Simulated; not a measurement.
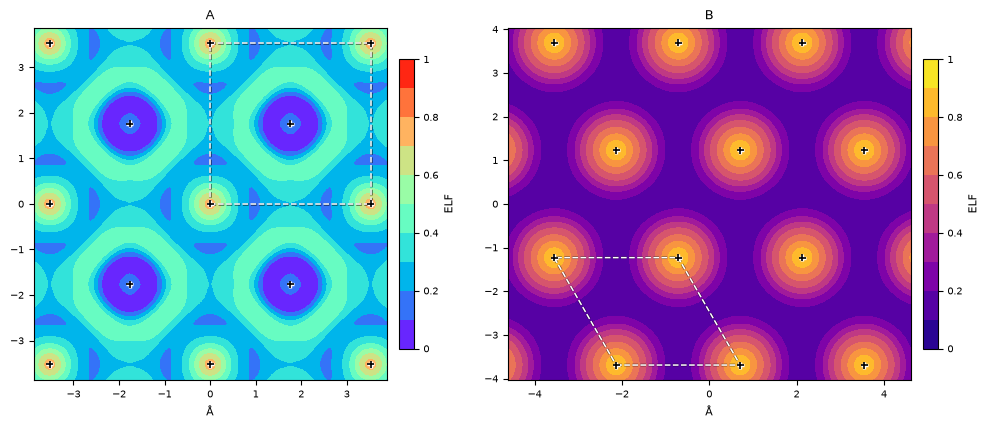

The electron localisation function of 2 systems, each on a plane through atoms (crosses mark nuclei in the plane).

These are results of Kohn-Sham DFT of a periodic cell, PBEsol, built-in PAW, not measurements.

System 1: Ag, the (001) plane of the conventional cell. Space group R-3m; a cell that goes back to a database of computed crystals (as listed there, or changed since), not necessarily the ambient phase; computed pressure about 5 GPa in this cell.

System 2: AlNi₃, the (001) plane of the conventional cell. Space group Pm-3m; a cell that goes back to a database of computed crystals (as listed there, or changed since), not necessarily the ambient phase; the program warned that a starting moment wasn't kept; spin-polarised.

```
CELL_PARAMETERS angstrom
3.52305 0.00000 0.00000
0.00000 3.52305 0.00000
0.00000 0.00000 3.52305
ATOMIC_POSITIONS crystal
Ni 0.50000 0.50000 0.00000
Ni 0.50000 0.00000 0.50000
Ni 0.00000 0.50000 0.50000
Al 0.00000 0.00000 0.00000
```

Match each panel to its system.

Answer. Panel A is system 2, AlNi₃: the plane holds Ni and Al. Al–Ni (2.49 Å): the ELF is about 0.35 at the midpoint. Panel B is system 1, Ag: the plane holds Ag. Ag–Ag (2.84 Å): the ELF is about 0.15 at the midpoint (no shared electron pair shows on this line).

Wall-clock times: PBEsol cell relaxation (3 atoms), 29 s on 2 threads of Arm Neoverse V2; PBEsol single point (4 atoms), 32 s on 2 threads of Arm Neoverse N1. Launch command: `dft run input.yaml --threads 2 --pin off --max-ram 5632MiB --backend cpu --events-out ev --progress --plain --runs-dir out`. This isn't a like-for-like benchmark. The hosts were shared, and the program was a development build.
